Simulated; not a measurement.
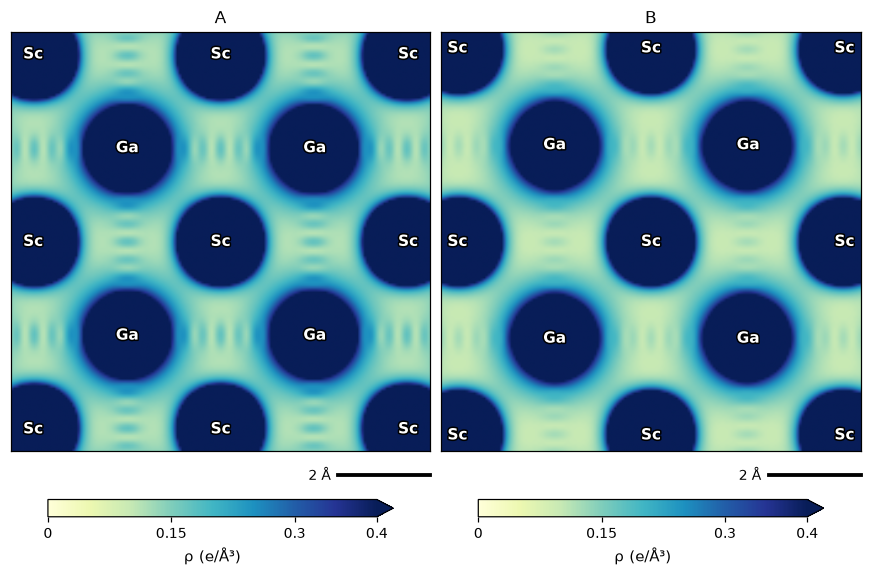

ScGa₃. The valence electron density of two cells that differ in size, on the (010) plane of each (indices in the axes of the calculation cell), at one length scale and on one colour scale; one has 16.9 and the other 18.6 Å³ an atom.

All numbers below come from DFT r2SCAN, scalar-relativistic, plane waves, PAW.

In a PAW calculation such maps are meaningful between the atoms, not at the nuclei.

The larger cell:

```
Sc Ga
1.0
     4.20699    0.00000    0.00000
     0.00000    4.20699    0.00000
     0.00000    0.00000    4.20699
Sc Ga
1 3
Cartesian
  0.0000 0.0000 0.0000
  0.0000 2.1035 2.1035
  2.1035 0.0000 2.1035
  2.1035 2.1035 0.0000
```

The smaller cell: a = 4.075 Å, b = 4.075 Å, c = 4.075 Å, α = 90.00°, β = 90.00°, γ = 90.00°.

Question: Which panel shows the smaller cell, and what does the compression change?

Answer: Panel A is the smaller cell, by 9 % in volume. From the larger cell to the smaller, the shortest Sc–Ga contact goes from 2.97 to 2.88 Å, and the density at its midpoint from 0.16 to 0.18 e/Å³; the pressure goes from −6 to 0.0 GPa.

Of two timed runs behind this (r2SCAN single point; inputs of 4 atoms), the shorter took 45 s of wall time and the longer 2.3 min, on one thread of Intel Xeon at 2.5 GHz (Skylake/Cascade Lake). The hosts were shared, and the program was a development build.
